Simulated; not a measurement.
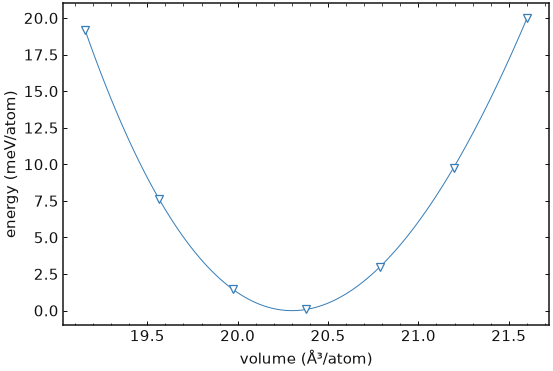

The figure shows the energy against volume for AlGaP₂, space group P-4m2 (No. 115).

The given structure:
```
CELL_PARAMETERS angstrom
3.86549 0.00000 0.00000
0.00000 3.86549 0.00000
0.00000 0.00000 5.45561
ATOMIC_POSITIONS crystal
Ga 0.00000 0.00000 0.00000
P 0.50000 0.00000 0.74961
P 0.00000 0.50000 0.25039
Al 0.50000 0.50000 0.50000
```

How it was computed, with an electronic-structure code: plane-wave DFT, no spin polarisation; energies at scaled volumes of the given cell, shape and fractions fixed, counted from the fit's minimum, third-order Birch-Murnaghan fit. Level: PBEsol.

k mesh 7×7×5; occupations Fermi–Dirac; smearing width 0.05 eV; potentials built-in PAW; wave cutoff 420 eV; density cutoff 1680 eV.

This calculation gives: equilibrium volume 20.30 Å³/atom and bulk modulus 85.9 GPa.

Now the level changes from PBEsol to LDA. What happens?

The equilibrium volume falls from 20.30 to 19.84 Å³/atom (−2.3 %) and the bulk modulus rises from 85.9 to 90.0 GPa (+4.8 %).

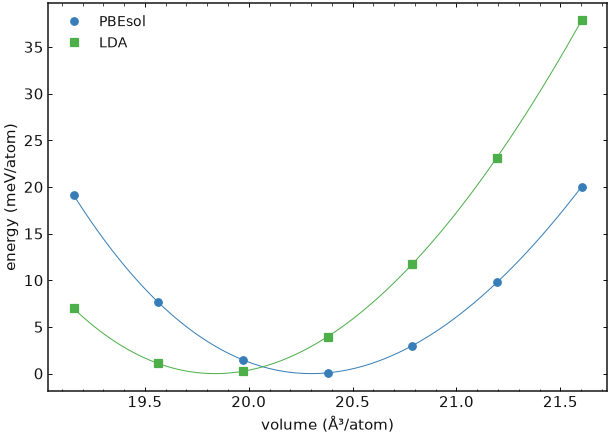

The two results together.

For both, limits of the calculation: shape and atomic fractions are frozen while scaling, which makes layered, chain and framework solids too stiff.

V0 and the bulk modulus come from third-order Birch–Murnaghan fits.

Wall time of the runs with 4 atoms in the input: LDA single point (7 runs), 2.7 to 2.9 s each; PBEsol single point (7 runs), 2.8 to 4 s each; LDA equation of state, 20 s; PBEsol equation of state, 22 s. They ran on one thread of Intel Xeon at 2.3 GHz. Each time covers all that its run computed. The hosts were shared, so the times are rough. The program was a development build.
